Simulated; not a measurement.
AlInAs₂: single-point calculation

The run: single-point calculation of AlInAs₂ (P-4m2, 12 atoms in the cell). Method and program: DFT, PBE, plane waves, PAW, no spin polarisation.

The structure derives from an entry of the Crystallography Open Database. Figures and captions count atoms from 1; the log counts them from 0 in places.

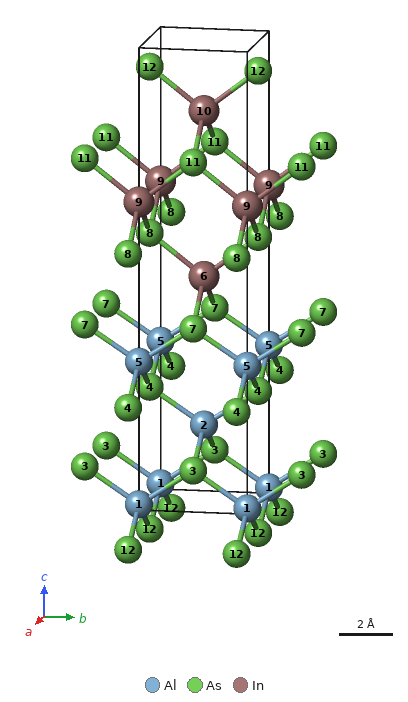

The structure as given in the input (ball-and-stick view of the cell of the calculation, seen slightly off an axis; bonded neighbours outside the cell are drawn too; atoms are numbered from 1 in the order of the input). Near neighbours in the crystal (not all of them lie inside the picture): Al has 4 As at 2.50 to 2.51 Å; As has 4 Al at 2.51 Å; In has 4 As at 2.64 to 2.65 Å; As has 2 Al at 2.50 Å and 2 In at 2.65 Å; As has 4 In at 2.64 to 2.65 Å.

### Results in brief

| quantity | value |
| --- | --- |
| outcome | converged |
| space group (tolerance 0.01 Å) | P-4m2 (115) |
| electrons treated | 138 |
| free energy | −47547.0128 eV |
| Fermi energy | 6.923 eV |
| gap on the k-point mesh | 0.36 eV |
| pressure | 0.00 GPa |
| largest force (length of the vector) | 0.001 eV/Å |
| hardware | 4 threads of Arm Neoverse V2, 24 GiB of memory available, shared host |
| wall time | 17 s (CPU time 66 s) |
| peak memory | 1.1 GiB |

Settings chosen away from the usual ones: scf.occupations.method set to methfessel_paxton (from gaussian); scf.occupations.width set to 0.01 (from 0.1).

### The input
```yaml
crystal:
  lattice:
    - [4.2036435913, 0.0, 0.0]
    - [0.0, 4.2036435913, 0.0]
    - [0.0, 0.0, 17.9020901133]
  atoms:
    - { symbol: Al, position: [0.0, 0.0, 0.0124722322] }
    - { symbol: Al, position: [0.5, 0.5, 0.1666666667] }
    - { symbol: As, position: [1.0, 0.5, 0.0895833812] }
    - { symbol: As, position: [0.5, 0.0, 0.2437499522] }
    - { symbol: Al, position: [0.0, 0.0, 0.3208611011] }
    - { symbol: In, position: [0.5, 0.5, 0.4872865771] }
    - { symbol: As, position: [1.0, 0.5, 0.3967264272] }
    - { symbol: As, position: [0.5, 0.0, 0.5769368426] }
    - { symbol: In, position: [0.0, 0.0, 0.6666666667] }
    - { symbol: In, position: [0.5, 0.5, 0.8460467562] }
    - { symbol: As, position: [1.0, 0.5, 0.7563964908] }
    - { symbol: As, position: [0.5, 0.0, 0.9366069062] }
basis:
  ecutwfc: 420
kpoints:
  mp_grid: { grid: [8, 8, 2] }
hamiltonian:
  xc: pbe
scf:
  occupations: { method: methfessel_paxton, width: 0.01 }
output:
  forces: true
  eigenvalues: true
  stress: true
```

Command:
```bash
dft run input.yaml --threads 4 --pin off --max-ram 12288MiB --backend cpu --events-out ev --progress --plain --runs-dir out
```

### The program's output
```
Engine: dft, aarch64-unknown-linux-gnu
Pseudopotentials: kind: paw
Pseudopotential: Al, paw, valence charge 3, recommended cutoff 420 eV (normal), Al.paw
Pseudopotential: As, paw, valence charge 15, recommended cutoff 420 eV (normal), As.paw
Pseudopotential: In, paw, valence charge 13, recommended cutoff 420 eV (normal), In.paw
Functional definition: PBE
  parameter kappa = 0.804
  parameter beta = 0.06672455060314922
  exchange = pbe_x(kappa = kappa, mu = beta*pi^2/3)
  correlation = pbe_c(beta = beta)
Crystal: 12 atoms, lattice volume = 316.341 Å³
Basis set: ecut = 420 eV, 6127 PW (Γ), exchange–correlation on 60×60×240 points (8 copies of the dense FFT grid, shifted against one another)
Bands: 83, of which v1, the nominal top of the filled ones, is band 69 counted from 1 (68 counted from 0)
Symmetry: 8 space group operations
Space group: P-4m2 (ITA 115), of the structure as read, at distance tolerance 6.8e-5 Å
k-points: 30 of 128
Non-local potential: Al, projectors of the file, l = 0: 2, l = 1: 2, l = 2: 1
Non-local potential: As, projectors of the file, l = 0: 2, l = 1: 2, l = 2: 3, l = 3: 1
Non-local potential: In, projectors of the file, l = 0: 2, l = 1: 2, l = 2: 2, l = 3: 2
PAW form: soft (Blöchl's): semilocal exchange-correlation on the pseudo side does not see the compensation charge
PAW one-centre angular grid: Al, 110 points (default); XC on 64 Gauss nodes
PAW one-centre angular grid: As, 590 points (default); XC on 64 Gauss nodes
PAW one-centre angular grid: In, 590 points (default); XC on 64 Gauss nodes
Initial density: superposition of atomic densities (neutral atoms: chi_scale 0, normalization atom), corrected by the library's trained network
Initial wavefunctions: pseudopotential atomic-orbital guess
Functional: x = pbe(κ = 0.804, μ = 0.2195149727645171), c = pbe(β = 0.06672455060314922)
SCF iter   1: F=—  HF=-47547.024267 eV  |F-HF|=—  |Δ(HF+E_count)|=         —  Δρ=2.04e-3  dr2=2.66e-2  ethr=1.77e-3  ⟨swp⟩=6.5  Hψ=9612  notcnv=0  defer=19
preconditioner: auto → Resta (q_TF=auto, 2.376 Å⁻¹)  ε∞=3.4  [insulator: Δε(μ)=0.346 eV  Ē_g=11.833 eV  σ=0.010 eV  W_gap=1.00  n_scr=84 (ndim 8)  ℏωp=18.4 eV  f_vac=0.056  D(μ)=-0.00/eV (n_scr^D=0)  ε∞_Penn≈3.4]
SCF iter   2: F=—  HF=-47547.013247 eV  |F-HF|=—  |Δ(HF+E_count)|=   1.10e-2  S|Δr|=    0.00e0  Δρ=1.01e-3  dr2=5.98e-3  ethr=1.93e-5  ⟨swp⟩=2.4  Hψ=4282  notcnv=0  defer=228
SCF iter   3: F=—  HF=-47547.012505 eV  |F-HF|=—  |Δ(HF+E_count)|=   7.43e-4  S|Δr|=    0.00e0  Δρ=3.70e-4  dr2=9.79e-4  ethr=4.34e-6  ⟨swp⟩=2.3  Hψ=3641  notcnv=0  defer=138
automatic band count: iteration 3 solves 80 bands in place of 83: the levels show a gap, and the empty bands left out lie too high to hold charge; the band table lists the bands solved (type scf.n_extra_bands for more)
SCF iter   4: F=—  HF=-47547.012522 eV  |F-HF|=—  |Δ(HF+E_count)|=   1.72e-5  S|Δr|=    0.00e0  Δρ=1.73e-4  dr2=2.34e-4  ethr=7.09e-7  ⟨swp⟩=2.0  Hψ=3867  notcnv=0  defer=138
SCF iter   5: F=—  HF=-47547.012590 eV  |F-HF|=—  |Δ(HF+E_count)|=   6.85e-5  S|Δr|=    0.00e0  Δρ=7.13e-5  dr2=6.82e-5  ethr=1.70e-7  ⟨swp⟩=2.0  Hψ=2725  notcnv=0  defer=138
SCF iter   6: F=—  HF=-47547.012751 eV  |F-HF|=—  |Δ(HF+E_count)|=   1.61e-4  S|Δr|=    0.00e0  Δρ=2.79e-5  dr2=5.27e-6  ethr=4.94e-8  ⟨swp⟩=2.0  Hψ=2825  notcnv=0  defer=138
SCF iter   7: F=—  HF=-47547.012755 eV  |F-HF|=—  |Δ(HF+E_count)|=   3.28e-6  S|Δr|=    0.00e0  Δρ=1.37e-5  dr2=5.38e-7  ethr=3.82e-9  ⟨swp⟩=2.0  Hψ=4038  notcnv=0  defer=138
SCF iter   8: F=-47547.012756 eV  HF=-47547.012756 eV  |F-HF|=7.83e-8  |Δ(HF+E_count)|=   1.12e-6  S|Δr|=    0.00e0  Δρ=2.77e-6  dr2=2.60e-8  ethr=7.25e-11  ⟨swp⟩=9.9  Hψ=10085  notcnv=0
SCF 1 converged in 8 iterations: F = -47547.012756 eV  dr2 = 2.60e-8
  greatest PAW one-centre occupation: 0.999 electrons in one spin orbital (limit 2), on the As atom at site 10 (counted from 0), in its partial waves of l = 2
```

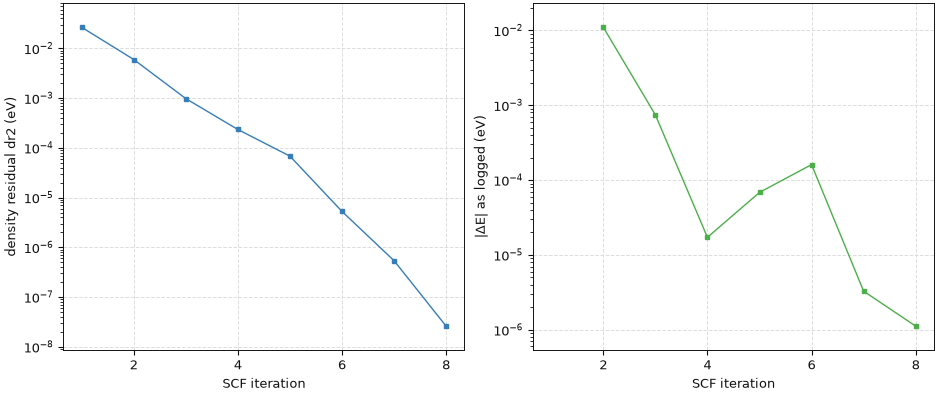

Convergence of the self-consistent field: density residual dr2 and size of the energy change against the SCF iteration. The residual falls at every step.

```
SCF converged after 8 iterations
Stability not checked: this state was not tested for a lower state beside it, because cold or Methfessel-Paxton smearing, or corrected tetrahedra, fill the levels in a way that the test cannot read (fill_not_monotonic; see scf.lower_state_search)
Free energy (F): -47547.012756 eV
Harris-Foulkes:  -47547.012756 eV  (|F-HF|=7.83e-8)
Internal energy: -47547.012756 eV  (E = F + TS)
E sigma→0 (E₀):  -47547.012756 eV
Fermi energy:    6.923358 eV
Step filling:    the computed levels leave a gap of 0.3613 eV = 36.1 smearing widths at the electron count; against every level under it full and every level over it empty, smearing changes F+E_penalty+E_count by +1.14e-143 meV and its σ→0 estimate by -1.86e-141 meV
--- Per-component energies (eV) ---
  E_band       = -1809.260777
  E_kinetic    = 1413.274298
  E_local      = -17991.637303  (includes V_loc(G=0)·N_el)
  E_nonlocal   = -2890.392947
  E_hartree    = 9025.179580
  E_xc         = -1237.401189
  E_vxc        = -856.553185  (∫ρ·V_xc dr)
  E_paw        = -24881.172577  (= ΣΔE_a)
  E_vpaw       = 465.691163  (= ΣTr[D̂ρ^β])
  E_aug_tail   = 0.000122  (compensation charges beyond the density's cutoff)
  E_ewald      = -10984.862741
  E_smearing   = 0.000000  (= −TS)
  E_closure    = -0.000000  (closes the sum)
  Σ components = -47547.012756   (vs F -47547.012756, Δ=0.00e0)
--- Forces (eV/Å), atoms counted from 1 ---
  atom   1  Al    -0.00000000     0.00000000     0.00114071
  atom   2  Al     0.00000000     0.00000000     0.00000000
  atom   3  As     0.00000000     0.00000000     0.00008848
  atom   4  As     0.00000000     0.00000000    -0.00008848
  atom   5  Al     0.00000000     0.00000000    -0.00114071
  atom   6  In     0.00000000     0.00000000    -0.00012374
  atom   7  As     0.00000000     0.00000000    -0.00035879
  atom   8  As    -0.00000000     0.00000000    -0.00011158
  atom   9  In     0.00000000     0.00000000     0.00000000
  atom  10  In    -0.00000000     0.00000000     0.00012374
  atom  11  As    -0.00000000     0.00000000     0.00011158
  atom  12  As    -0.00000000     0.00000000     0.00035879
  max |Σ_I F_I| component: 3.58e-25 eV/Å
--- Stress (GPa, compression-positive) ---
        0.004685       0.000000      -0.000000
        0.000000       0.004685       0.000000
       -0.000000       0.000000       0.003974
  P = ⅓ Tr σ = 0.0044 GPa (0.044 kbar)
--- Band table (eV; the first three rows and the last of 30) ---
  k-point 0: bands = ["-28.0908", "-28.0908", "-28.0906", "-28.0906", "-28.0869", "-28.0869", "-28.0809", "-28.0807", "-28.0740", "-28.0739", "-28.0565", "-28.0565", "-28.0536", "-28.0536", "-28.0400", "-28.0400", "-28.0381", "-28.0381", "-28.0350", "-28.0350", "-28.0023", "-28.0019", "-27.9949", "-27.9949", "-27.9941", "-27.9941", "-27.9929", "-27.9924", "-27.9861", "-27.9858", "-7.6375", "-7.5905", "-7.5372", "-7.4778", "-7.4778", "-7.4559", "-7.4559", "-7.4290", "-7.4290", "-7.3998", "-7.3932", "-7.3870", "-7.3836", "-7.3831", "-7.3762", "-4.9955", "-4.6359", "-4.5923", "-3.7700", "-3.7637", "-3.1548", "1.0856", "2.1429", "2.2910", "4.2328", "4.2488", "4.2488", "4.3463", "4.7424", "4.7424", "5.0839", "5.0839", "5.7802", "5.7802", "5.9831", "5.9831", "6.5299", "6.7426", "6.7426", "7.1039", "7.9914", "8.3585", "8.6772", "8.8049", "9.2934", "9.3784", "9.3969", "9.7649", "9.7795", "9.7980"]
  k-point 1: bands = ["-28.0908", "-28.0908", "-28.0906", "-28.0906", "-28.0869", "-28.0869", "-28.0809", "-28.0807", "-28.0740", "-28.0739", "-28.0565", "-28.0565", "-28.0536", "-28.0536", "-28.0400", "-28.0400", "-28.0381", "-28.0381", "-28.0350", "-28.0350", "-28.0023", "-28.0019", "-27.9949", "-27.9949", "-27.9941", "-27.9941", "-27.9929", "-27.9924", "-27.9861", "-27.9858", "-7.6375", "-7.5904", "-7.5372", "-7.4778", "-7.4778", "-7.4559", "-7.4559", "-7.4290", "-7.4290", "-7.3998", "-7.3933", "-7.3870", "-7.3836", "-7.3831", "-7.3761", "-4.9617", "-4.8088", "-4.2477", "-4.2140", "-3.3693", "-3.3132", "1.2106", "1.6614", "3.0655", "3.2989", "4.2554", "4.2554", "4.6853", "4.6853", "5.3090", "5.3303", "5.3303", "5.4016", "5.4016", "5.6889", "6.2609", "6.2609", "6.6413", "6.6413", "7.8170", "8.1086", "8.3109", "8.3935", "8.7343", "9.0807", "9.1245", "9.3967", "9.7728", "9.9711", "10.2638"]
  k-point 2: bands = ["-28.0908", "-28.0908", "-28.0907", "-28.0907", "-28.0868", "-28.0868", "-28.0808", "-28.0806", "-28.0740", "-28.0739", "-28.0565", "-28.0565", "-28.0536", "-28.0535", "-28.0400", "-28.0400", "-28.0381", "-28.0381", "-28.0350", "-28.0349", "-28.0022", "-28.0018", "-27.9949", "-27.9949", "-27.9942", "-27.9942", "-27.9929", "-27.9925", "-27.9861", "-27.9858", "-7.6328", "-7.5872", "-7.5329", "-7.4893", "-7.4759", "-7.4640", "-7.4559", "-7.4375", "-7.4310", "-7.3961", "-7.3904", "-7.3887", "-7.3852", "-7.3812", "-7.3784", "-4.9020", "-4.5490", "-4.5002", "-3.7185", "-3.7141", "-3.1453", "1.1348", "2.0271", "2.1630", "3.7196", "3.7693", "3.9452", "4.3325", "4.6220", "4.7441", "4.8125", "5.1647", "5.2882", "5.7953", "5.9518", "6.0042", "6.0139", "6.3059", "6.7098", "8.0432", "8.2556", "8.7922", "9.0348", "9.1251", "9.2010", "9.3169", "9.8552", "10.1254", "10.2448", "10.3587"]
  k-point 29: bands = ["-28.0911", "-28.0910", "-28.0907", "-28.0907", "-28.0864", "-28.0864", "-28.0798", "-28.0798", "-28.0742", "-28.0742", "-28.0567", "-28.0567", "-28.0529", "-28.0529", "-28.0402", "-28.0402", "-28.0384", "-28.0384", "-28.0343", "-28.0343", "-28.0009", "-28.0009", "-27.9954", "-27.9951", "-27.9942", "-27.9942", "-27.9930", "-27.9930", "-27.9855", "-27.9855", "-7.6537", "-7.6537", "-7.5484", "-7.5484", "-7.4432", "-7.4432", "-7.4273", "-7.4268", "-7.4246", "-7.4201", "-7.4143", "-7.4110", "-7.3684", "-7.3630", "-7.3580", "-3.3923", "-3.3923", "-3.1395", "-3.1395", "-2.8558", "-2.8558", "1.1444", "1.1632", "1.2861", "1.2947", "1.3732", "1.4228", "3.6631", "3.7194", "3.9381", "3.9381", "4.2914", "4.2989", "4.3060", "4.3510", "4.3510", "4.3830", "4.3830", "4.4093", "8.5759", "8.5759", "8.7265", "8.7265", "8.9863", "9.0375", "9.2173", "9.5032", "10.9788", "10.9788", "11.2793"]
```
